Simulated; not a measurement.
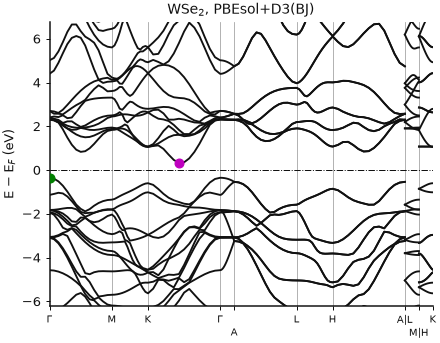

Band structure of WSe$_{2}$, space group P-3m1, 6 atoms in the cell. Computed with an electronic-structure code: DFT PBEsol+D3(BJ), scalar-relativistic, plane waves, PAW, no spin polarisation, 12×12×4 k mesh, Gaussian smearing of 0.02 eV. Energies are counted from the Fermi level.

A semiconductor. The gap along this path is 0.68 eV and indirect, from the valence-band top at Γ to the conduction-band bottom between K and Γ; the smallest direct gap is 1.66 eV, at K. The top valence level at Γ is a single band, not degenerate (spin aside). The top valence band spans 1.6 eV and the lowest conduction band 2.0 eV. The direct gaps are 3.49 eV at L, 1.93 eV at H and 1.66 eV at K.

Spin-orbit coupling is left out, which matters for W.

Cost: the PBEsol+D3(BJ) single point behind this (6 atoms in its input) took 88 s (wall time) on one thread of Intel Xeon 6975P-C (Granite Rapids), with a peak memory of 1 GiB. The host was shared, so the time is rough. The program was a development build.
